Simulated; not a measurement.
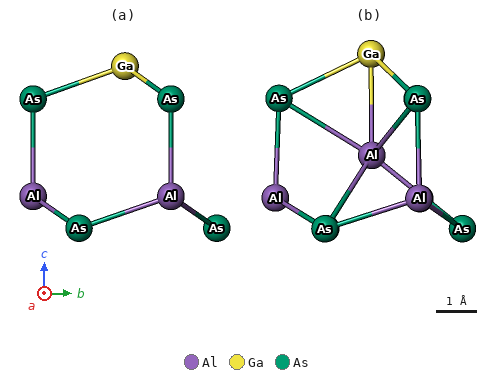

Left: perfect AlGaAs₂. Right: the same region with one point defect, after relaxing the atoms in a supercell of 28 sites. A ball-and-stick model of the atoms within 4.6 Å of one point, in a slice 4.2 Å thick across the line of sight, seen along the a axis.

Method: DFT PBE, scalar-relativistic, plane waves, PAW. Settings: plane-wave cutoff 420 eV; k-point mesh 2 × 2 × 2; occupations gaussian; smearing width 0.01 eV; mesh shifted by (0.5, 0.5, 0.5); collinear spin. The cell is small and the k-mesh coarse, so the numbers are rough. The axes drawn are those of the host's conventional cell.

Which defect is it?

Answer. An extra aluminium atom is put between the host's atoms (an interstitial).

The charge state of the cell is 0.

What does the relaxation do around it?

Answer. The Al atom starts with 3 Al at 2.49 Å, 1 Ga at 2.49 Å, 6 As at 2.86 Å around its place and ends with 1 Ga at 2.59 Å, 3 Al at 2.69 Å, 6 As at 2.73 to 3.00 Å. Of the host's atoms, a gallium atom moves furthest from its site, by 0.32 Å. The Al atom itself moves 0.23 Å from where it was put.

Wall times, where recorded: PBE single point (28 atoms), 16 s; PBE relaxation (29 atoms), 7.1 min. They ran on 4 threads of Arm Neoverse V2. Each time covers all that its run computed. The machines were shared, and the program was a development build.
